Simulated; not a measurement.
System: CdTe.

```
Cd Te
1.0
     3.24481    0.00000   -3.24481
     0.00000    3.24481   -3.24481
     7.60777    7.06697    6.52616
Cd Te
3 3
Direct
  0.87883 0.00000 0.72702
  0.59651 0.66667 0.42092
  0.31420 0.33333 0.11482
  0.19941 0.33333 0.80355
  0.91709 0.00000 0.49744
  0.63478 0.66667 0.19134
```

Space group P1; a point of a scan over the structure, not its minimum; not relaxed (largest force 0.6 eV/Å); PAW files of the earlier set (soft_1).

Method: DFT PBEsol, scalar-relativistic, plane waves, PAW.

What will maps of the valence pseudo-density and electron localisation function show?

Answer. Cd–Te (2.81 Å): ρ at the midpoint is about 0.34 e/Å³; the ELF is about 0.45 at the midpoint and 0.20 at its lowest between the atoms.

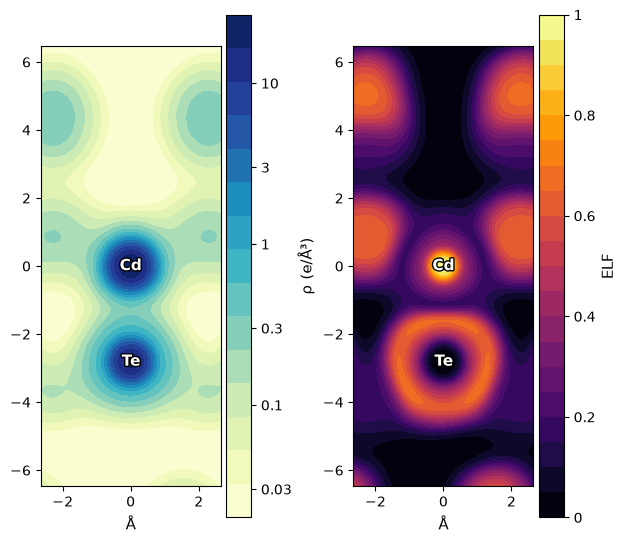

Computed valence pseudo-density and electron localisation function on the (010) plane of the conventional cell, in this order. 

The density is the valence pseudo-density of a PAW calculation; it isn't the true density close to the nuclei.

The PBEsol single point behind this (6 atoms in its input) needed 85 s on 2 threads of Arm Neoverse V1, with a peak memory of 0.94 GiB. The command was `dft run input.yaml --threads 2 --pin off --max-ram 4096MiB --backend cpu --events-out ev --progress --plain --runs-dir out`. The host was shared, so the time is rough. The program was a development build.
